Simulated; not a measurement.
## Electronic structure of GaN in real space

```
CELL_PARAMETERS angstrom
4.82754 2.78718 5.24311
-4.82754 2.78718 5.24311
0.00000 -5.57436 5.24311
ATOMIC_POSITIONS crystal
Ga 0.38860 0.38860 0.72193
Ga 0.38860 0.72193 0.38860
Ga 0.72193 0.05527 0.72193
Ga 0.38860 0.05527 0.05527
Ga 0.72193 0.38860 0.38860
Ga 0.05527 0.72193 0.72193
Ga 0.72193 0.72193 0.05527
Ga 0.05527 0.05527 0.38860
Ga 0.05527 0.38860 0.05527
Ga 0.44416 0.77749 0.77749
Ga 0.44416 0.11082 0.44416
Ga 0.77749 0.44416 0.77749
Ga 0.44416 0.44416 0.11082
Ga 0.77749 0.77749 0.44416
Ga 0.11082 0.11082 0.77749
Ga 0.77749 0.11082 0.11082
Ga 0.11082 0.44416 0.44416
Ga 0.11082 0.77749 0.11082
N 0.51418 0.51418 0.84751
N 0.51418 0.84751 0.51418
N 0.84751 0.18084 0.84751
N 0.51418 0.18084 0.18084
N 0.84751 0.51418 0.51418
N 0.18084 0.84751 0.84751
N 0.84751 0.84751 0.18084
N 0.18084 0.18084 0.51418
N 0.18084 0.51418 0.18084
N 0.23640 0.56973 0.56973
N 0.23640 0.90307 0.23640
N 0.56973 0.23640 0.56973
N 0.23640 0.23640 0.90307
N 0.56973 0.56973 0.23640
N 0.90307 0.90307 0.56973
N 0.56973 0.90307 0.90307
N 0.90307 0.23640 0.23640
N 0.90307 0.56973 0.90307
```

Space group P6₃mc; a cell that goes back to a database of computed crystals (as listed there, or changed since), not necessarily the ambient phase.

All numbers below come from an electronic-structure code, DFT PBE, scalar-relativistic, plane waves, PAW.

In a PAW calculation such maps are meaningful between the atoms, not at the nuclei.

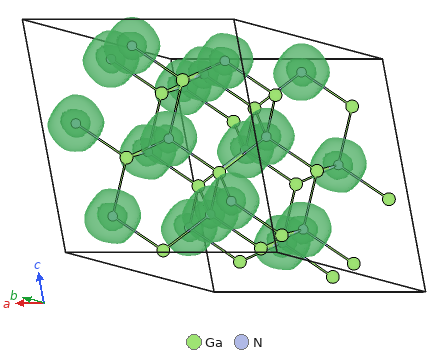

Figure 1. Isosurface of the electron localisation function at 0.7 (green), seen at an oblique angle. Only the valence region is drawn (cores and ρ < 0.01 e/Å³ removed). Sticks mark near contacts.

### Where are the electrons localised?

The ELF exceeds this value in 18 regions wrapped around N (the valence shell of each), counted in one cell of 36 atoms. Regions shared between cells count once. Profiles from the grid: Ga–N (1.97 Å): the ELF peaks at about 0.85 in the valence shell of N, 0.7 Å from its nucleus, and is about 0.45 at the midpoint.

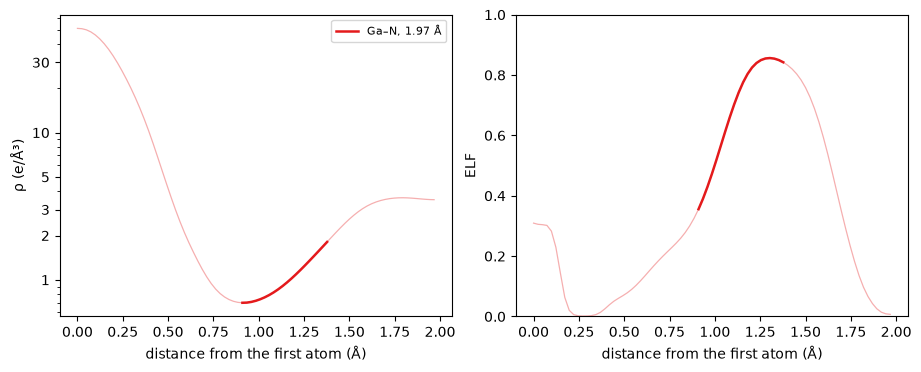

Figure 2. Valence electron density and electron localisation function along straight lines between neighbouring atoms. Thin, pale parts lie inside the atomic spheres.

### What can be read from the curves?

Ga–N (1.97 Å): the density is about 0.72 e/Å³ at the midpoint; the ELF peaks at about 0.85 in the valence shell of N, 0.7 Å from its nucleus, and is about 0.45 at the midpoint.

### Does the calculation give a band gap?

It is gapped, with a Kohn–Sham gap of 3.1 eV at the computed k-points, an upper bound to the gap of this method.

Timing: the PBE single point behind this (36 atoms in its input) took 4.6 s on 8 threads of Arm Neoverse V2, with a peak memory of 1.1 GiB. Command: `dft run input.yaml --threads 8 --pin off --max-ram 16384MiB --backend cpu --events-out ev --progress --plain --runs-dir out`. The host was shared, and the program was a development build.
